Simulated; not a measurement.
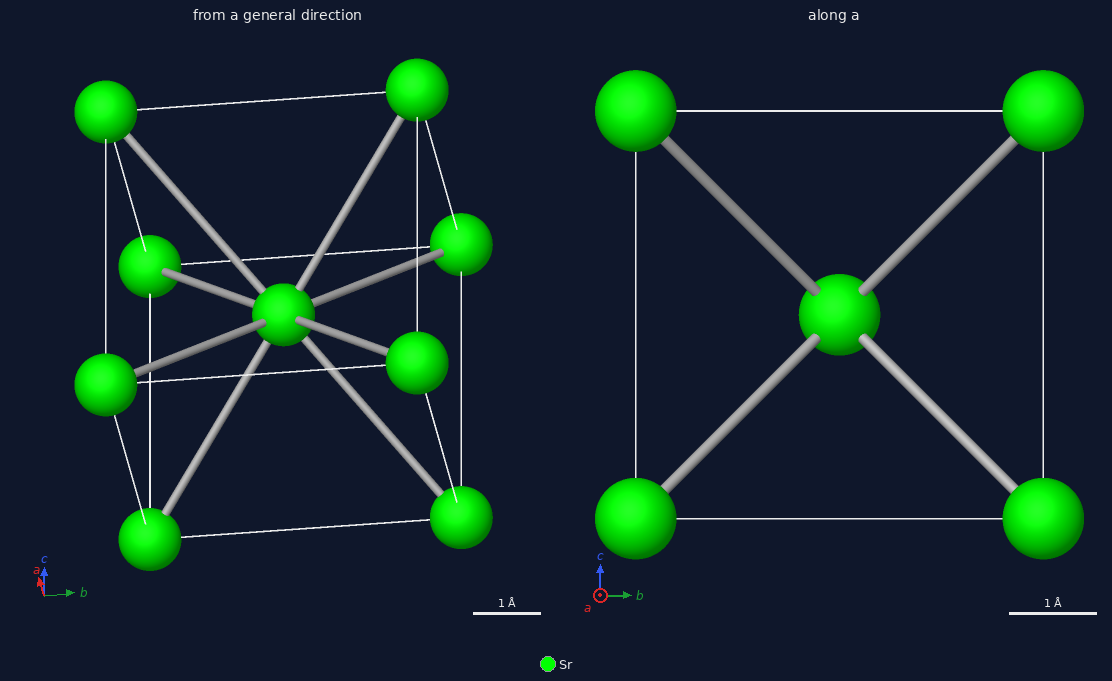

View from a general direction and along the a axis, drawn as a ball-and-stick model. The wireframe shows the conventional unit cell.

**Determine the atoms per cell.**

2 (strontium), counting shared atoms by their share.

**What lattice type does the structure have?**

Body-centred cubic.

**State the space group and its number.**

Im-3m (No. 229), with Sr on 2a.

**How do the bonded atoms link up through the crystal?**

The bonds build a three-dimensional framework.

Its origin is a measured structure from the Crystallography Open Database. The cell was then strained or its atoms displaced on purpose. It went into a calculation with the program.

The r2SCAN single point behind this took 9.4 s (wall time) on one thread (processor not recorded). The program was a development build.
